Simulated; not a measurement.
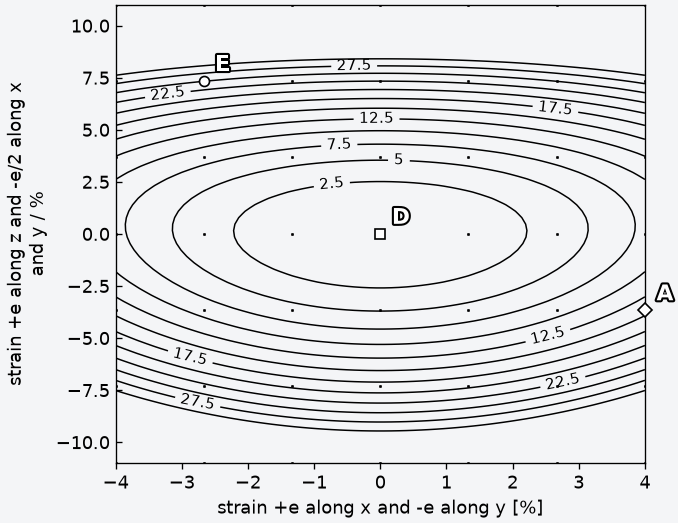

ZnSe (F-43m, No. 216; 2 atoms in the cell). The energy is mapped over two homogeneous strains. The first coordinate is: strain +e along x and -e along y; the second: strain +e along z and -e/2 along x and y. Nothing is relaxed (symmetry fixes all fractional coordinates). The scan uses a 7 × 7 grid; 28 points were computed and 21 follow by symmetry. Points are written as (first, second). Energies: meV/atom, counted from the lowest grid point. Method: DFT PBE, scalar-relativistic, plane waves, PAW. Settings: cutoff 520 eV, k-mesh 8×8×8, gaussian smearing 0.05 eV, no spin polarisation.

The picture shows contour lines labelled in meV/atom (none above 30), dots at the grid points, lettered points. Between grid points the surface is interpolated.

Which space group has the cell at each letter?

A: F222; D: F-43m; E: F222.

Rank the lettered points by energy, lowest first.

D (0.0 meV/atom), A (14.2 meV/atom), E (25.0 meV/atom).

What kind of point is each of D, E: minimum, saddle, maximum or slope?

D: minimum; E: on a slope. (In these two coordinates alone; a stationary point may lie a little off the grid point.)

PAW datasets: the set soft_1.

Time and hardware: the run behind this (2 atoms in its input) took 10 min of wall time on one thread of Arm Neoverse N1. Launch command: `dft run input.yaml --threads 1 --pin off --max-ram 2048MiB --backend cpu --events-out ev --progress --plain --runs-dir out`. The host was shared, and the program was a development build.
